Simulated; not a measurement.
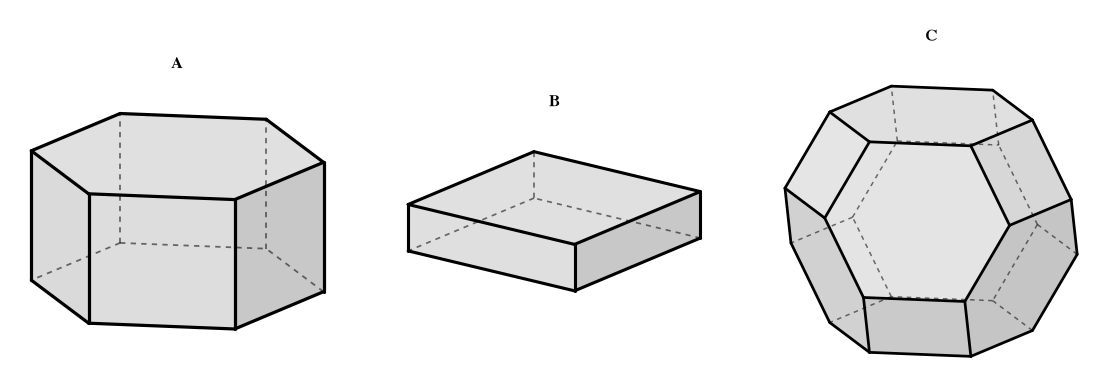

First Brillouin zones computed for the structures below (computed or model cells, partly hypothetical), each scaled to its frame and seen from the same direction (third Cartesian axis up).

Question: Match each zone to its crystal.
1. GeTe, R3m (No. 160, hexagonal axes), a = 4.19 Å, b = 4.19 Å, c = 11.05 Å, α = 90.00°, β = 90.00°, γ = 120.00°
2. Co, P6₃/mmc, No. 194, a = 2.54 Å, b = 2.54 Å, c = 4.11 Å, α = 90.00°, β = 90.00°, γ = 120.00°
3. AlInAs2, No. 115, P-4m2, a = 4.20 Å, b = 4.20 Å, c = 17.90 Å, α = 90.00°, β = 90.00°, γ = 90.00°

Answer: A is 2 (primitive hexagonal, a hexagonal prism); B is 3 (primitive tetragonal, a parallelepiped); C is 1 (rhombohedral, a truncated octahedron).

Timing: 3 timed runs behind this (inputs of 2 to 12 atoms) took 35 s to 3.6 min of wall time each, on 1 to 2 threads of Arm Neoverse V1 or Intel Xeon 6975P-C (Granite Rapids). The hosts were shared, and the program was a development build.
